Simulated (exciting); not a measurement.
**Pb: 7 runs along one coordinate**

System: Pb (Im-3m, 1 atom in the cell).
Method: Kohn-Sham DFT of a periodic cell, PBEsol, all-electron LAPW+lo, shipped species files, no spin polarisation (exciting sodium).

The 7 runs differ only in the geometry, by an even scaling of the cell at fixed fractional positions. The structure derives from a Materials Project entry.

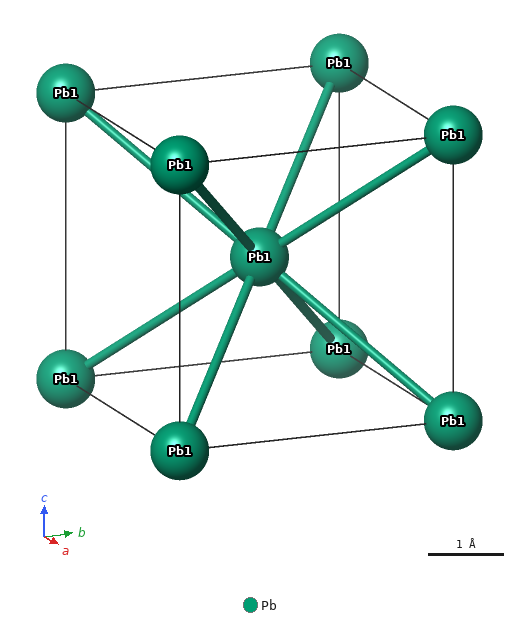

Figure 1. The structure of run 4 (ball-and-stick view of the cell 2 times as large as that of the calculation, set on its symmetry axes, seen slightly off an axis; atoms are numbered from 1 in the order of the input).

### Input of run 4
```
<input>
  <title>Pb</title>
  <structure speciespath="./" tshift="false">
    <crystal scale="1">
      <basevect>-3.741014401058 3.741014401058 3.741014401058</basevect>
      <basevect>3.741014401058 -3.741014401058 3.741014401058</basevect>
      <basevect>3.741014401058 3.741014401058 -3.741014401058</basevect>
    </crystal>
    <species speciesfile="Pb.xml" rmt="2.3">
      <atom coord="0.000000000000 0.000000000000 0.000000000000"/>
    </species>
  </structure>
  <groundstate do="fromscratch" ngridk="9 9 9" rgkmax="9" gmaxvr="14" lmaxapw="10" lmaxmat="10" lmaxvr="8" xctype="GGA_PBE_SOL" stype="Fermi Dirac" swidth="0.00183747" nempty="8" ValenceRelativity="iora*" epsengy="1e-05" epspot="1e-05" maxscl="60" tforce="true" outputlevel="normal"/>
</input>
```

Command:
```bash
OMP_NUM_THREADS=1 exciting_smp
```

Run 6 has the same physical settings and fractional positions; its lattice vectors (Å) are:
```
  -2.005711    2.005711    2.005711
   2.005711   -2.005711    2.005711
   2.005711    2.005711   -2.005711
```

### Results, with one run withheld

| run | volume per atom (Å³) | free energy per atom, from the lowest run given (meV) |
| --- | --- | --- |
| 1 | 29.172 | 1.49 |
| 2 | 29.792 | 0.00 |
| 3 | 30.413 | 3.07 |
| 4 | 31.034 | 8.80 |
| 5 | 31.654 | 17.64 |
| 6 | 32.275 | ? |
| 7 | 32.896 | 42.76 |

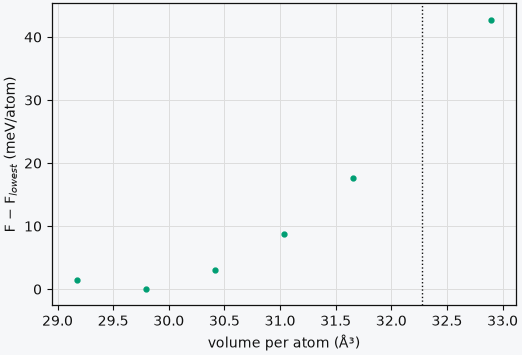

Figure 2. Free energy per atom of the runs given; the dotted line marks run 6.

Fit the runs given and predict run 6.

A cubic polynomial in V^(−2/3) (the Birch–Murnaghan form), fitted to the 6 runs given, misses them by at most 0.23 meV per atom. With x = V^(−2/3) − 0.10180 Å⁻², it reads F = 6.0821 − 4616.2 x + 8.7742e+05 x² + 7.077e+06 x³ (meV per atom). At run 6 it gives 29.13 meV per atom, and the run itself gives 29.19. The fit has its minimum at 29.665 Å³ per atom, where V d²F/dV² gives 48.7 GPa: the bulk modulus at this level, since symmetry fixes the shape and the positions.

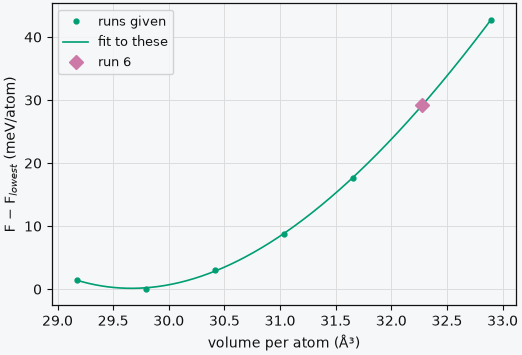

Figure 3. The fit and the withheld run.

### Some lines of the output (run 6)
```
[...]
 DOS at Fermi energy (states/Ha/cell)       :        25.08793378
 Absolute change in total energy   (target) :  0.150591E-02  ( 0.100000E-04)
 Total energy                               :    -20923.05433432
 Fermi energy                               :         0.24036854
 DOS at Fermi energy (states/Ha/cell)       :        25.08783148
 Absolute change in total energy   (target) :  0.138906E-03  ( 0.100000E-04)
 Total energy                               :    -20923.05432878
 DOS at Fermi energy (states/Ha/cell)       :        25.08783315
 Absolute change in total energy   (target) :  0.553768E-05  ( 0.100000E-04)
 Total energy                               :    -20923.05433088
 DOS at Fermi energy (states/Ha/cell)       :        25.08783228
 Absolute change in total energy   (target) :  0.209743E-05  ( 0.100000E-04)
 Total energy                               :    -20923.05432999
 DOS at Fermi energy (states/Ha/cell)       :        25.08783268
```

Notes: Spin–orbit coupling is left out, which matters for Pb.

Wall times: PBEsol equation of state (6 runs), 52 to 60 s each; PBEsol single point, 65 s. They ran on one thread of Intel Xeon at 2.5 GHz (Skylake/Cascade Lake). This isn't a like-for-like benchmark. The hosts were shared with other jobs, which can slow a run.
